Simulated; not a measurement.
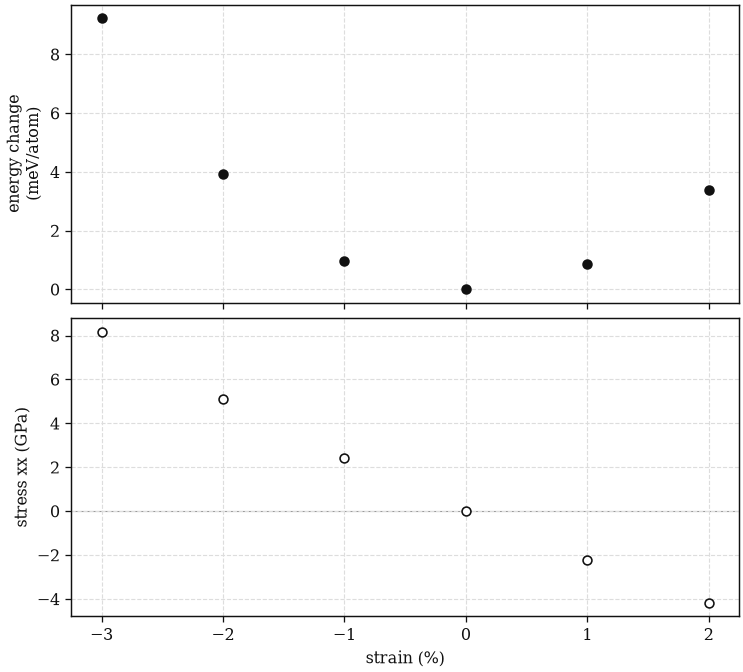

The plot gives the computed energy change and stress xx against strain for MnGa, space group P4/mmm (No. 123).

Structure:
```
CELL_PARAMETERS angstrom
2.67196 0.00000 0.00000
0.00000 2.67196 0.00000
0.00000 0.00000 3.57550
ATOMIC_POSITIONS crystal
Mn 0.50000 0.50000 0.50000
Ga 0.00000 0.00000 0.00000
```

How it was computed, with an electronic-structure code: energy, stress and cell of a relaxed crystal along a series of strains, atoms and what the cell freedom names relaxed within the symmetry; stress is positive in compression; plane waves with PAW datasets, Γ-centred k mesh; energies extrapolated to zero smearing. Level: PBEsol, collinear spin. The state reached is ferromagnetic.

wave cutoff 420 eV; k mesh 16×16×12; occupations Gaussian; smearing width 0.1 eV; strain kind uniaxial along a; cell freedom lengths b and c free, angles held.

> Is the starting structure at a minimum along this coordinate?

Yes: the energy rises on both sides of the starting structure, which is therefore a minimum along this path.

> Read off the course of the stress xx.

It falls from 8.17 GPa at strain −3 % to −4.18 GPa at 2 %, and changes sign near 0 %.

Wall times with 2 atoms in the input: PBEsol single point, 25 s; PBEsol cell relaxation (5 runs), 89 s to 2 min each. They ran on one thread (processor not recorded). Each time covers all that its run computed. The program was a development build.
